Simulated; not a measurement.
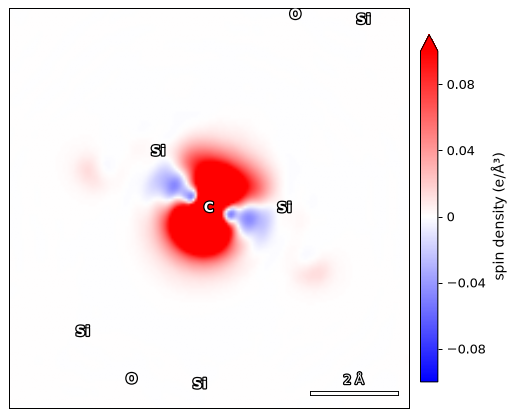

*C on an oxygen site in SiO2 (48-site supercell, relaxed). Spin density (up less down): a map on a plane through the defect site (centre) and two of its neighbours; periodic copies of the defect may show near the edges.*

Host space group I-42d; k mesh 2×2×2, Gaussian smearing of 0.05 eV; spin-polarised. Periodic copies of the defect are only 9.5 Å apart, so its states may overlap. The defect started at one place with small seeded moments; other sites and spin states weren't tried.

All numbers below come from DFT PBE, scalar-relativistic, plane waves, PAW.

In a PAW calculation such maps are meaningful between the atoms, not at the nuclei.

What does the spin density show?

Answer. The supercell carries 2.0 μB.
- The unpaired spin is localised: over 95 % of it stands above the even share that like atoms far from the site hold, and about 85 % lies on the three atoms within 2.2 Å of the site, out of 48. The largest shares are on the C atom at the site (85 %).
- Shares are sums over atomic cells sized by the Bader volumes, so neighbours' cells catch the tails of the central atom's orbitals, and their own moments can be near zero or opposite.

Timing: 3 timed runs behind this (inputs of 48 atoms) took 8 s to 3.6 min of wall time each, on 4 threads of Arm Neoverse V1. Launch command: `dft run input.yaml --threads 4 --pin off --max-ram 10240MiB --backend cpu --events-out ev --progress --plain --runs-dir out`. The hosts were shared with other jobs. The program was a development build.
